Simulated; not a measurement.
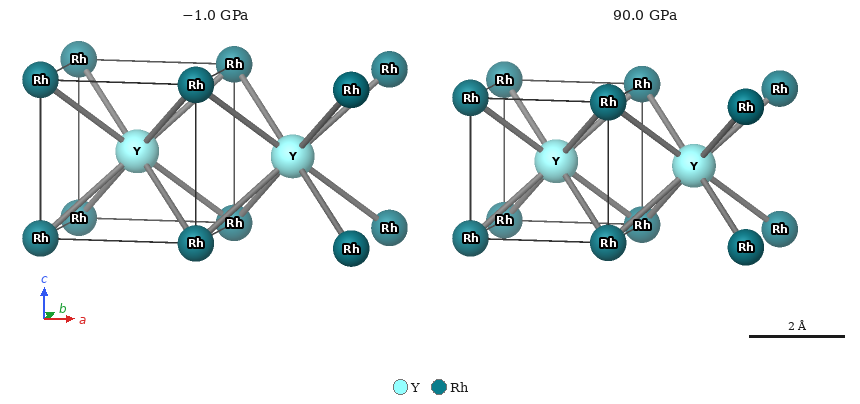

Crystalline YRh (set up in Pm-3m), relaxed (cell and atoms) at several target pressures. The picture shows the first and the last member. A ball-and-stick model of the cell of the calculation, repeated 2 × 1 × 1 with one cell outlined, seen slightly off an axis.

Computed with an electronic-structure code: DFT PBEsol, scalar-relativistic, plane waves, PAW. Set-up: plane-wave cutoff 420 eV; k-point mesh 12 × 12 × 12 at −1.0 to 12.0, 14 × 14 × 14 at 25.0 to 90.0 GPa; occupations gaussian; smearing width 0.1 eV; no spin polarisation; cell and atoms relaxed; force threshold 0.008 eV/Å.

```
pressure (GPa)  volume (Å³/atom)  a (Å)
          −1.0            19.530  3.393
           0.0            19.365  3.383
           1.0            19.211  3.374
           4.0                 ?      ?
          12.0            17.832  3.292
          25.0            16.674  3.219
          50.0            15.140  3.117
          90.0            13.595  3.007
```

Estimate the missing row from the others, and compare with the calculation.

Answer. Murnaghan's form V = V₀(1 + B′P/B₀)^(−1/B′), with V₀ = 19.365 Å³ from the row at zero pressure, fits the other rows with B₀ = 126 GPa and B′ = 3.61 (largest miss 0.011 Å³). At 4.0 GPa it gives 19.365 × (1 + 3.61 × 4.0/126)^(−1/3.61) = 18.792 Å³ per atom. The calculation gives 18.771 Å³/atom (a = 3.348 Å). The estimate is 0.021 Å³/atom too high. From the first member to the last: Y–Y 3.393 → 3.007 Å, Rh–Y 2.938 → 2.604 Å.

The whole series:

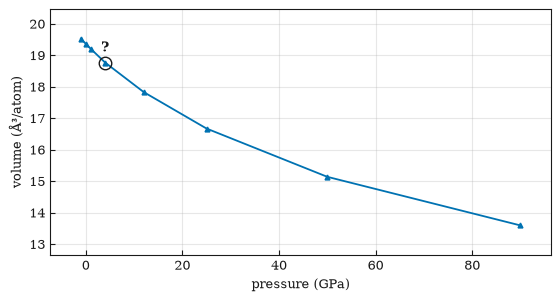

Whether another phase lies lower wasn't checked.

Cost: 8 of the runs behind this (inputs of 2 atoms) took 7.5 to 22 s of wall time each (median 15 s), on 1 to 2 threads of Arm Neoverse V1 or Intel Xeon Platinum 8488C (Sapphire Rapids). Of these: PBEsol cell relaxation, 9.6 s on 2 threads. Launch command of the longest: `dft run input.yaml --threads 1 --pin off --max-ram 2560MiB --backend cpu --events-out ev --progress --plain --runs-dir out`. The hosts were shared, so the times are rough. The program was a development build.
